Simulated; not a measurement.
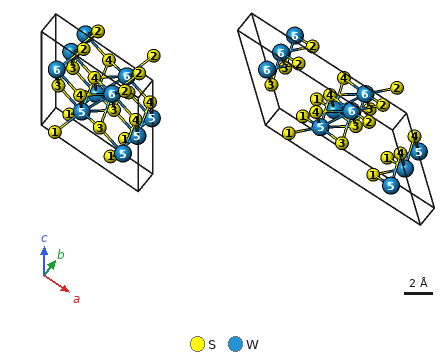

Two geometries of crystalline WS$_{2}$ (a generated structure, set up in C2/m) (coarse preliminary run), drawn at one scale. One is the start of a relaxation, the other its converged end. The picture is a ball-and-stick view of the conventional cell (2 times the calculation's cell), repeated 1 × 2 × 1 with one cell outlined, seen from a free direction. Lengths and directions refer to the drawn axes.

Level of theory: DFT PBEsol, scalar-relativistic, plane waves, PAW. Set-up: plane-wave cutoff 420 eV; k-point mesh 8 × 8 × 4; occupations gaussian; smearing width 0.1 eV; no spin polarisation; cell and atoms relaxed; force threshold 0.05 eV/Å; at most 60 steps.

Which of the two is the end point?

Answer. The right one is the relaxed one. Case: P → S on all its sites, cell and atoms relaxed. The largest moves relative to the cell, 0.49 Å, are those of S3 and S4. S4 goes along +a. Largest moves by element: S 0.49 Å, W 0.38 Å. The drawn cell changes as follows: a 8.396 → 13.204 Å (+57.3 %), b 3.125 → 3.022 Å (−3.3 %), c 7.397 → 7.476 Å (+1.1 %), β 119.2° → 133.7°; the volume changes by +27.3 %. Near-neighbour distances that change, for instance: S3–W5 2.501 → 4.635 Å, S3–S4 2.696 → 4.280 Å, S1–S2 2.172 → 3.616 Å, S1–S2 (another image) 2.596 → 3.598 Å. Near contacts open, among them: S1–S2 (2.17 → 3.62 Å), S3–W5 (2.50 → 4.63 Å), S4–W6 (2.50 → 4.63 Å). Bond angles that change, for instance: W5–S1–W6 115.8° → 84.1°, W5–S3–W5 78.4° → 69.8°, W5–S3–W6 114.4° → 110.1°. The space group stays C2/m (No. 12). Over 19 accepted moves (22 points after the start) the energy falls by 2.871 eV per cell of the calculation. The largest force component goes from 1.3 to 0.03 eV/Å. Pressure: 10.48 GPa at the start and 0.08 GPa at the end. The SCF was repeated 3 times at an unchanged geometry on a basis and grid sized afresh for the cell, which shifted the energy by 0.214 eV per cell of the calculation at most. The run took 4.6 min on 1 thread of Arm Neoverse V2, on a shared host, peak memory 0.55 GiB.
